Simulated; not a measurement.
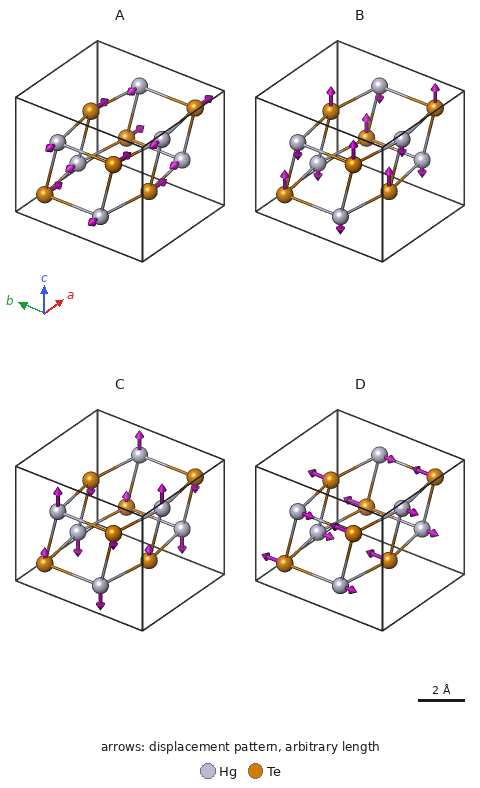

Four optical modes of a crystal of HgTe at the zone centre, in no order. The purple arrows give the relative displacements of the atoms. A ball-and-stick model of the conventional cell (2 times the calculation's cell), seen from a free direction. Lengths and directions refer to the drawn axes.

Computed with an electronic-structure code, DFT PBE, scalar-relativistic, plane waves, PAW. (plane-wave cutoff 420 eV; k-point mesh 10 × 10 × 8; occupations gaussian; smearing width 0.15 eV; no spin polarisation)

Rank the modes by frequency, softest first.

Answer. C (39 cm⁻¹), D (53 cm⁻¹), B (81 cm⁻¹), A (94 cm⁻¹). C, B₃g: All motion is along c; atoms of one kind move against one another, with no net shift of any sublattice; it mainly bends the Hg–Te bonds; the kinetic energy is shared as Hg 84 %, Te 16 %. D, B₂u: The Te sublattice moves against the Hg sublattice, along b; it stretches the Hg–Te bonds (3.05 Å); the kinetic energy is shared as Te 61 %, Hg 39 %. B, B₁u: The Te sublattice moves against the Hg sublattice, along c; it stretches short Hg–Te bonds (3.02 Å); the kinetic energy is shared as Te 61 %, Hg 39 %. A, B₃u: The Te sublattice moves against the Hg sublattice, along a; it stretches short Hg–Te bonds (3.00 Å); the kinetic energy is shared as Te 61 %, Hg 39 %. The crystal is metallic in this run.

Time and hardware: the PBE phonon run behind this took 9.7 min (wall time) on 2 threads of Intel Xeon at 2.5 GHz (Skylake/Cascade Lake), with a peak memory of 1.4 GiB. Command: `dft run input.yaml --threads 2 --pin off --max-ram 5120MiB --backend cpu --events-out ev --progress --plain --runs-dir out`. The host was shared with other jobs. The program was a development build.
